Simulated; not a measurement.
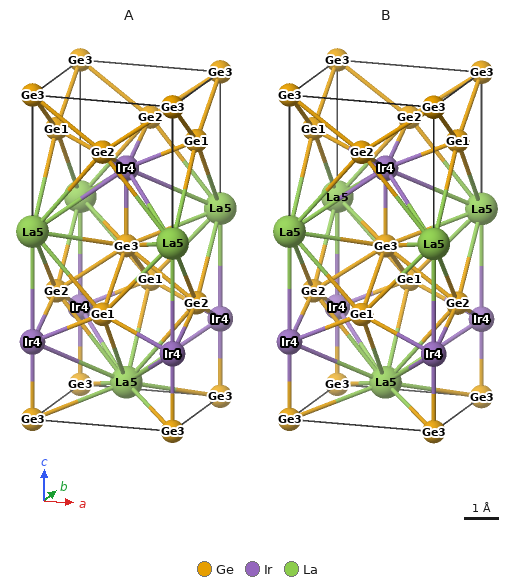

Two geometries of crystalline LaGe3Ir (built on the LaGe3Ir-type type): one is the relaxed structure, the other was perturbed away from it. The picture is a ball-and-stick view of the conventional cell (2 times the calculation's cell), seen slightly off an axis. Lengths and directions refer to the drawn axes.

Theory: DFT r2SCAN, scalar-relativistic, plane waves, PAW. Settings: plane-wave cutoff 500 eV; k-point mesh 10 × 10 × 10; occupations gaussian; smearing width 0.05 eV; no spin polarisation.

**Which one is perturbed?**

Structure B is the perturbed one. The cell is strained by +3.0 % along a and none across it (volume +3.0 %), the atoms keeping their fractional coordinates. No relaxation follows. The energy rises by 11.3 meV per atom. Pressure: 0.0 GPa before, −3.2 GPa after. The principal stresses (compression positive) are −1.7 GPa along b, −1.9 GPa along c, −5.9 GPa along a. The largest force is 0.24 eV/Å, on Ir4, along +c. Near-neighbour distances before and after: Ge–Ir 2.458 → 2.458 to 2.519 Å, Ge–Ge 2.736 → 2.736 to 2.791 Å, Ge–La 3.247 → 3.293 Å, Ge–La 3.264 → 3.264 to 3.310 Å. The space group (tolerance 0.01 Å) goes from I4mm (No. 107) to Imm2 (No. 44).

Wall-clock times with 5 atoms in the input: r2SCAN single point, 39 s; r2SCAN fixed-volume relaxation, 71 s. They ran on 4 threads of Arm Neoverse V2. Launch command: `dft run input.yaml --threads 4 --pin off --max-ram 7168MiB --backend cpu --events-out ev --progress --plain --runs-dir out`. Each time covers all that its run computed. The hosts were shared, and the program was a development build.
